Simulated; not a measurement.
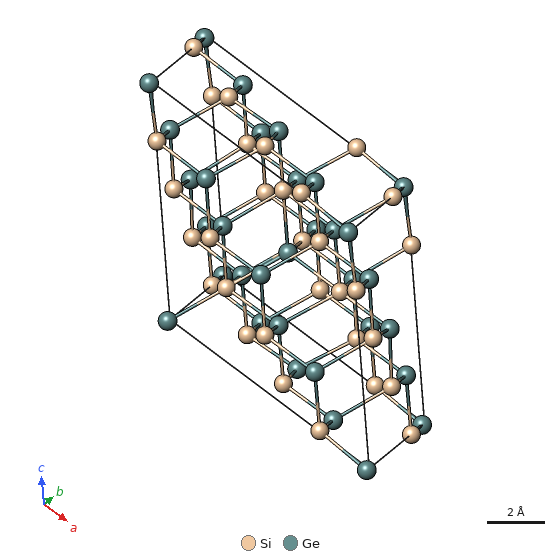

An orthographic ball-and-stick view of the structure, slightly off an axis. The lines enclose the supercell; boundary atoms appear with their images. The host is SiGe, in a cell of 32 sites, and the cell carries a charge of +2.

Spot the defect.

An interstitial germanium atom. It is bonded to four Si in a tetrahedral arrangement at about 2.5 Å.

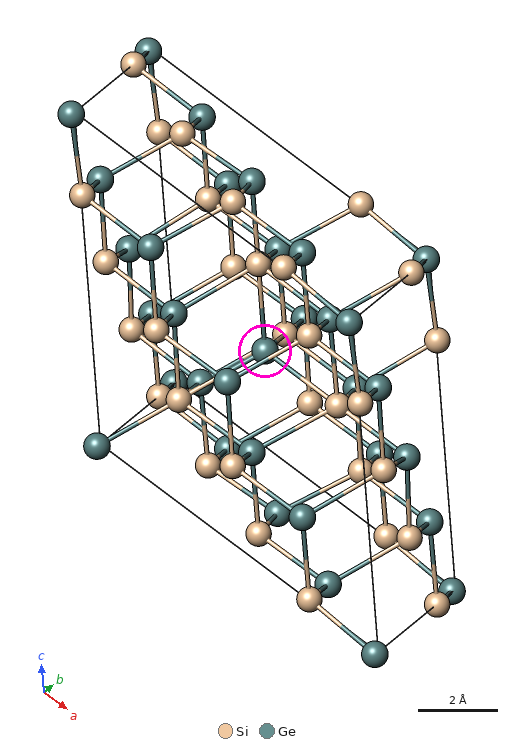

The same cell with a ring at the defect's site.

The atoms were relaxed in the host's cell with DFT PBE, scalar-relativistic, plane waves, PAW.

The PBE relaxation behind this (33 atoms in its input) took 14 s of wall time on 4 threads (processor not recorded). The program was a development build.
